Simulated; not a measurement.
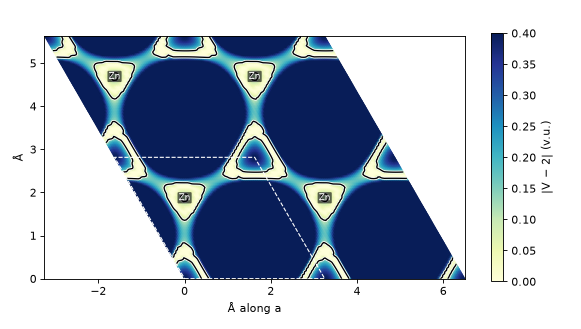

Bond-valence mismatch |V − 2| for Zn2+ in ZnO (P6_3mc) on the section z = 0.500 (parallel to a and b; the dashed line is one cell); the black line is the 0.1 v.u. contour, and values above the scale's top are cut off.

At each point the valence sum V of a Zn2+ ion is computed from the anions within 5 Å (s = exp((R0 − d)/b), R0 fitted to published crystal structures with b = 0.37 Å; R0: Zn2+–O 1.689 Å). The other Zn2+ ions are ignored. This is an empirical screen for pathways, not an energy calculation.

Origin of the cell: a calculation's input that goes back to an entry of the Crystallography Open Database (an earlier step may have relaxed or displaced it).

```yaml
crystal:
  lattice:
    - [3.24940, 0.00000, 0.00000]
    - [-1.62470, 2.81406, 0.00000]
    - [0.00000, 0.00000, 5.20380]
  atoms:
    - { symbol: Zn, position: [0.33333, 0.66667, 0.50000] }
    - { symbol: Zn, position: [0.66667, 0.33333, 0.00000] }
    - { symbol: O, position: [0.33333, 0.66667, 0.88210] }
    - { symbol: O, position: [0.66667, 0.33333, 0.38210] }
```

In the whole crystal, how are the regions below 0.1 v.u. connected (counting the regions that come within 0.6 Å of a Zn site)?

Answer. The regions form a three-dimensional network.

At which mismatch do paths open?

Answer. Already below about 0.06 v.u. the regions form a three-dimensional network. These are grid estimates, good to about 0.1 v.u.

What is the valence sum at the Zn sites themselves?

Answer. 1.88 v.u., against the formal 2.

The PBE single point behind this (16 atoms in its input) took 1.3 s of wall time on 4 threads of Intel Xeon Platinum 8488C (Sapphire Rapids), with a peak memory of 0.62 GiB. Command: `dft run input.yaml --threads 4 --pin off --max-ram 5120MiB --backend cpu --events-out ev --progress --plain --runs-dir out`. The host was shared, so the time is rough. The program was a development build.
